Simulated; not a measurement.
Consider CdGeAs2.

Input

```
crystal:
  lattice:
    - [-2.9303027266, 2.9303027266, 5.7808621022]
    - [2.9303027266, -2.9303027266, 5.7808621022]
    - [2.9303027266, 2.9303027266, -5.7808621022]
  atoms:
    - { symbol: Cd, position: [0.25, 0.75, 0.5] }
    - { symbol: Cd, position: [0.5, 0.5, 0.0] }
    - { symbol: Ge, position: [0.0, 0.0, 0.0] }
    - { symbol: Ge, position: [0.75, 0.25, 0.5] }
    - { symbol: As, position: [0.875, 0.3476104859, 0.9726104859] }
    - { symbol: As, position: [0.6523895141, 0.625, 0.5273895141] }
    - { symbol: As, position: [0.375, 0.9023895141, 0.0273895141] }
    - { symbol: As, position: [0.0976104859, 0.125, 0.4726104859] }
kpoints:
  mp_grid: { grid: [6, 6, 6] }
  band_path:
    path:
      - [0.0, 0.0, 0.0]
      - [0.0, 0.0, 0.5]
      - [0.25, 0.25, 0.25]
      - [0.0, 0.5, 0.0]
      - [0.5, 0.5, -0.5]
      - [0.3199717207, 0.6800282793, -0.3199717207]
      - [-0.3199717207, 0.3199717207, 0.3199717207]
      - [-0.1399434414, 0.1399434414, 0.5]
      - [0.5, 0.5, -0.1399434414]
      - [-0.004557, 0.004557, -0.004557]
    npoints: 1
hamiltonian:
  xc: pbe
scf:
  occupations: { method: fermi_dirac, width: 0.02 }
  n_extra_bands: 6
output:
  forces: true
  stress: true
  eigenvalues: true
  write_density: true
  write_potential: true
  elf: true
  volumetric_format: npy
```

Command:

```sh
dft run input.yaml --threads 2 --pin off --max-ram 20275MiB --backend cpu --events-out ev --progress --plain --runs-dir out
```

Below, planes, directions and counts refer to the conventional cell (a = 5.86 Å, b = 5.86 Å, c = 11.56 Å, α = 90.00°, β = 90.00°, γ = 90.00°).

Space group I-42d; a cell that goes back to a database of computed crystals (as listed there, or changed since), not necessarily the ambient phase; started from the database structure prototype, which need not be the ambient phase; changed on purpose from its base cell (epitaxial xy strain -2.0%); computed pressure about 3 GPa in this cell.

Theory: DFT, PBE, plane waves, PAW.

Q: What can the converged valence pseudo-density and electron localisation function tell about the bonding?

A: Ge–As (2.44 Å): ρ at the midpoint is about 0.54 e/Å³; the ELF peaks at about 0.75 between the atoms, as expected for localised, covalent bonding.
Cd–As (2.62 Å): ρ is about 0.39 e/Å³ halfway; the ELF is about 0.40 at the midpoint.

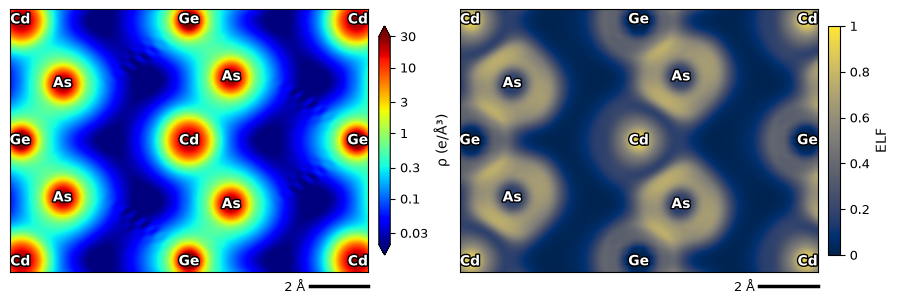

Computed valence pseudo-density and electron localisation function on the (110) plane of the conventional cell, in this order. 

Core electrons are frozen (PAW), and the valence fields are smoothed inside the atomic spheres.

The PBE single point behind this (8 atoms in its input) needed 21 s of wall time on 2 threads of AMD EPYC 7R13 (Zen 3), with a peak memory of 0.91 GiB. The host was shared, and the program was a development build.
